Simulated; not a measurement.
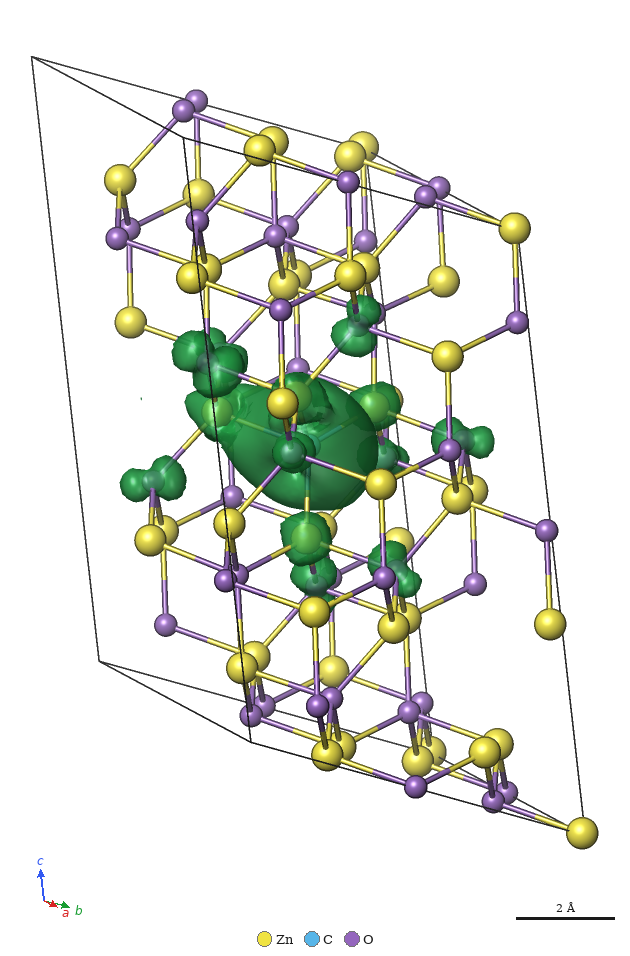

The picture shows: C on an oxygen site in ZnO (64-site supercell, relaxed). Density of the Kohn–Sham states between +0.12 and +0.73 eV from the Fermi level (set midway between the highest filled and lowest empty level), scaled to one electron: green surface at 0.01 1/Å³, in the supercell (defect at the centre) seen slightly off an axis.

Host space group P4_2/mnm; k mesh 2×2×2, Gaussian smearing of 0.05 eV; spin-polarised. The host cell comes from a database of computed structures, not from a measurement. Periodic copies of the defect are only 8.5 Å apart, so its states may overlap. The defect started at one place with small seeded moments; other sites and spin states weren't tried.

The calculation used DFT PBE, scalar-relativistic, plane waves, PAW.

In a PAW calculation such maps are meaningful between the atoms, not at the nuclei.

### Is this a localised defect state, and where does it sit?

The summed density of these states is localised: about 80 % of it stands above the even share that like atoms far from the site hold, and about 60 % lies on the five atoms within 2.1 Å of the site, out of 64. The largest shares are on the C atom at the site (40 %) and two Zn atoms 2.1 Å from the site (15 % together).
- Shares are sums over atomic cells sized by the Bader volumes.
- Projected on a minimal set of atomic orbitals, a measure other than the cells, its character is C 2p (50 %), O 2p (20 %) and Zn 4s (15 %).
- The window holds 2.2 one-electron states a cell.
- The perfect supercell's gap on this k mesh is 0.8 eV (semilocal functionals narrow gaps, and a coarse mesh can miss the band edges).

Cost: 4 timed runs behind this (inputs of 64 atoms) took 22 s to 5.3 min of wall time each, on 8 threads of Arm Neoverse V1. Launch command: `dft run input.yaml --threads 8 --pin off --max-ram 16384MiB --backend cpu --events-out ev --progress --plain --runs-dir out`. The machines were shared with other jobs. The program was a development build.
